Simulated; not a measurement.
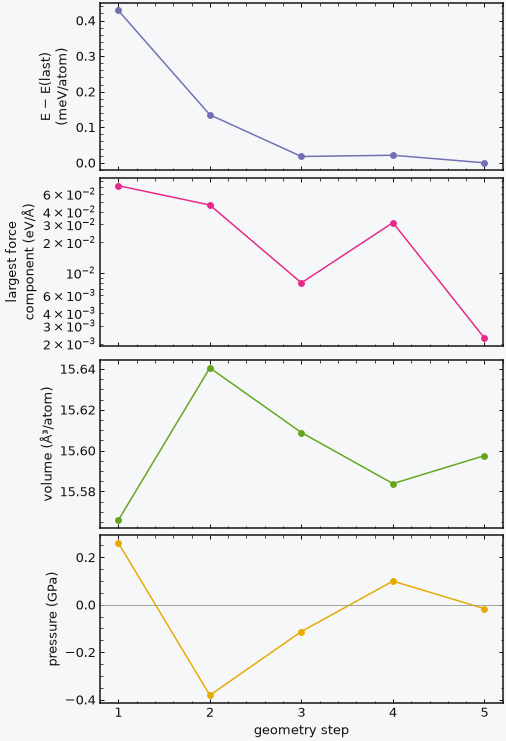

History of a geometry optimisation. Ti$_{3}$Si (Cmcm, 8 atoms in the cell); DFT PBE, scalar-relativistic, plane waves, PAW; cutoff 420 eV, 8×8×8 k-mesh, Gaussian smearing of 0.1 eV. Atoms and cell relax. A closing SCF on a freshly chosen basis isn't drawn.

The optimisation met its thresholds at geometry 5, counting the start as the first. The energy fell by about 0.43 meV/atom from the first step to the last. Step 4 went uphill and was rejected by the line search. The largest force component goes from about 0.072 eV/Å at the start to 2.3 × 10⁻³ eV/Å at the end. The volume grows from 15.57 to 15.60 Å³ per atom (+0.2 %), overshooting to 15.64 at step 2, as the pressure goes from 0.26 GPa to about 0 GPa.

The PBE cell relaxation behind this (8 atoms in its input) took 2.4 min of wall time on 2 threads (processor not recorded). The program was a development build.
